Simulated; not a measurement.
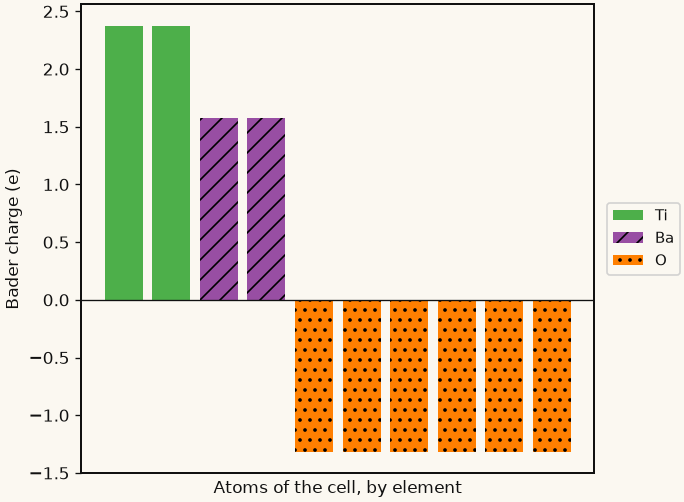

Bader charges of the atoms (positive: electrons lost).

Input of the run:

```
crystal:
  lattice:
    - [4.04423565, 4.04423565, 0.0]
    - [4.04423565, -4.04423565, 0.0]
    - [0.0, 0.0, 4.04423565]
  atoms:
    - { symbol: Ba, position: [0.0, 0.0, 0.0] }
    - { symbol: Ba, position: [0.5, 0.5, 0.0] }
    - { symbol: O, position: [0.0, 0.5, 0.0] }
    - { symbol: O, position: [0.5, 0.0, 0.0] }
    - { symbol: O, position: [0.25, 0.75, 0.5] }
    - { symbol: O, position: [0.75, 0.25, 0.5] }
    - { symbol: O, position: [0.25, 0.25, 0.5] }
    - { symbol: O, position: [0.75, 0.75, 0.5] }
    - { symbol: Ti, position: [0.0, 0.5, 0.5] }
    - { symbol: Ti, position: [0.5, 0.0, 0.5] }
  symmetry: { tolerance: 0.0003 }
kpoints:
  mp_grid: { grid: [6, 6, 6], shift: [0, 0, 0] }
  band_path:
    path:
      - [0.0, 0.0, 0.0]
      - [0.5, -0.5, 0.0]
      - [1.0, 0.0, 0.0]
      - [0.0, 0.0, 0.0]
      - [1.0, 0.0, 0.5]
      - [0.5, -0.5, 0.0]
      - [1.0, 0.0, 0.5]
      - [1.0, 0.0, 0.0]
    npoints: 10
magnetization:
  spin_polarized: false
scf:
  occupations: { method: methfessel_paxton, width: 0.01 }
  lower_state_search: "off"
  max_iter: 200
hamiltonian:
  pseudopotentials: { kind: paw }
  xc: r2scan
  hubbard:
    projectors: all-electron-ortho-atomic
    sites: [{ species: Ti, l: d, u_eff: 1.82 }]
basis:
  ecutwfc: 500
  fft_grid_basis: typed
output:
  forces: true
  stress: true
  eigenvalues: true
  bader: true
  populations: true
  elf: true
  write_potential: true
  volumetric_format: npy
  dos:
    e_range: [-12, 8]
    de: 0.05
    projected: { site_lists: { Ba: [Ba], O: [O], Ti: [Ti] } }
checkpoint:
  read: saved_state
```

Command:
```bash
dft run input.yaml --threads 1 --pin off --max-ram 2560MiB --backend cpu --events-out ev --progress --plain --runs-dir out
```

### What are the charges by element?

The Bader charges are Ti +2.38 e, Ba +1.58 e and O −1.32 e. Summed over the cell, Ti gives up most (4.8 e) and O takes most (7.9 e).

The cell is at −6 GPa in this functional.

Timing: the calculation behind this (10 atoms in its input) took 2.1 min (wall time) on one thread of Arm Neoverse V2, with a peak memory of 1.1 GiB. The host was shared, and the program was a development build.
